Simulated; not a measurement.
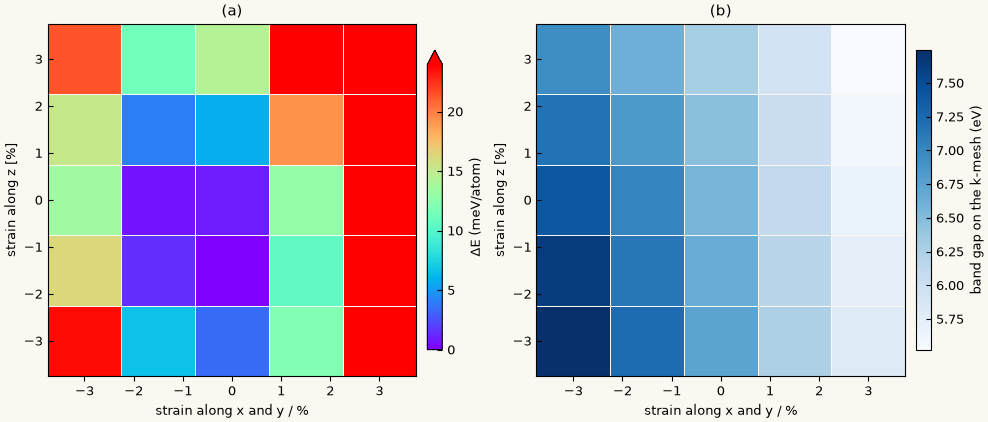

LiAlO₂ (R-3m, No. 166; 4 atoms in the cell). The cell is strained homogeneously, by one strain along x and y and another along z, with fractional coordinates fixed (x along [1 0 0], z along [0 0 1] of the conventional cell). Coordinates scanned: (1) strain along x and y; (2) strain along z. Grid: 5 × 5 points. Points are written as (first, second). Energies are in meV/atom, from the lowest grid point. The reference cell is the one listed in the database, not relaxed at this level. Theory: DFT LDA, scalar-relativistic, plane waves, PAW. Settings: cutoff 420 eV, k-mesh 9×9×9, gaussian smearing 0.05 eV, no spin polarisation.

Panel (a) is the energy and panel (b) the computed band gap on the k-mesh on the same grid.

Drawn: one coloured cell a grid point, one colour for all values above the top of the scale.

**How does the band gap on the k-mesh vary over the map, and what is it at the lowest grid point?**

It runs from 5.52 eV at (3.0 %, 3.0 %) to 7.74 eV at (−3.0 %, −3.0 %). At the lowest grid point, (0.0 %, −1.5 %), it is 6.65 eV.
